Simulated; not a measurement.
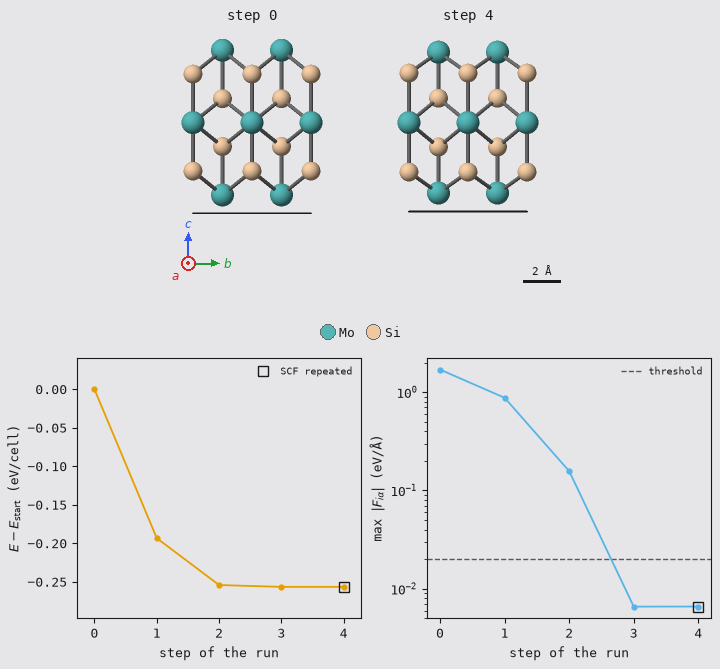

First and last geometry of a relaxation of a slab of composition Si4Mo3 (cut from the I4/mmm phase), with the history of the run. The picture is a ball-and-stick view of the 2 × 2 repeat of the cell, outlined in the plane, without the vacuum, seen along the a axis.

Case: (0 0 1) slab, atoms relaxed. The slab is the (0 0 1) face of Si2Mo.

All numbers below come from an electronic-structure code, DFT PBEsol, scalar-relativistic, plane waves, PAW. Set-up: plane-wave cutoff 420 eV; k-point mesh 11 × 11 × 1; occupations gaussian; smearing width 0.1 eV; no spin polarisation; dipole correction; atoms relaxed in a fixed cell; force threshold 0.02 eV/Å; at most 60 steps.

Q: Read the history and describe the run.

A: It converged. The largest moves relative to the structure's centre, 0.10 Å, are those of Mo atoms. By element the largest moves are Mo 0.10 Å, Si 0.05 Å. The cell doesn't change. Among the contacts that change: Mo–Si 2.621 → 2.492 Å, Mo–Si 2.599 → 2.525 Å, Mo–Si 2.621 → 2.675 Å, Mo–Si 2.599 → 2.612 Å. Among the angles between lasting bonds that change: Si–Mo–Si 120.5° → 126.6°, Mo–Si–Mo 120.5° → 126.6°, Mo–Si–Mo 119.8° → 116.7°. After 3 accepted moves (4 points after the start) the energy has fallen by 0.256 eV per cell of the calculation. The largest force component goes from 1.7 to 0.0066 eV/Å. 1 step only repeated the SCF at the same geometry. The run took 2.1 min on 1 thread of Arm Neoverse V1, on a shared host, peak memory 0.47 GiB.
